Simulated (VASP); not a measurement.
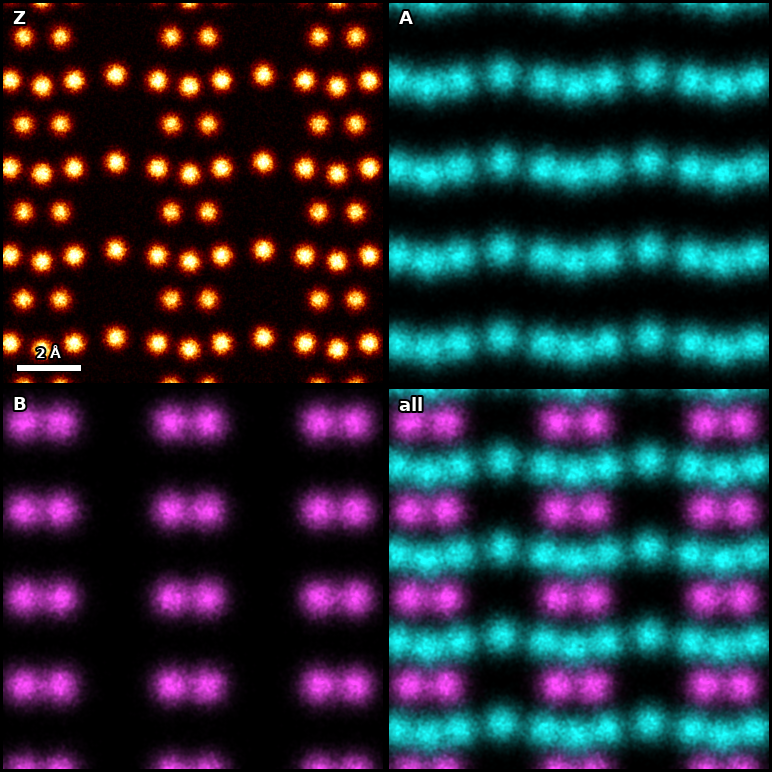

SiS2 (I-42d, No. 122) along [101]. Panel Z: Simulated incoherent Z contrast: every atom adds Z^1.6 spread by a probe of 0.50 Å full width; channelling and multiple scattering are left out. Shot noise was added. The other panels are simulated element maps (the number of atoms of one element along the beam, blurred by 0.9 Å, with counting noise; each on its own scale, no channelling); the last overlays them. Model: a cell listed in the Materials Project, as set up for an electronic-structure calculation.

```cif
data_structure
_symmetry_space_group_name_H-M 'I-42d'
_symmetry_Int_Tables_number 122
_cell_length_a 5.5592
_cell_length_b 5.5592
_cell_length_c 8.6740
_cell_angle_alpha 90.000
_cell_angle_beta 90.000
_cell_angle_gamma 90.000
_cell_volume 268.07
loop_
_atom_site_label
_atom_site_type_symbol
_atom_site_symmetry_multiplicity
_atom_site_Wyckoff_symbol
_atom_site_fract_x
_atom_site_fract_y
_atom_site_fract_z
_atom_site_occupancy
S1 S 8 d 0.25000 0.28299 0.37500 1
Si1 Si 4 a 0.00000 0.00000 0.00000 1
```

Which element does each lettered map show?

A: S, B: Si. The projected cell (2.78 × 4.68 Å, 90°) holds 6 columns: 4 of S and 2 of Si. No column is shared by two of the mapped elements.

Timing: the PBE single point behind this (6 atoms in its input) needed 1.9 min of wall time on one MPI rank of AMD EPYC 9R45 (Zen 5). Command: `mpirun -np 1 vasp_std > vasp.out`. The host was shared with other jobs.
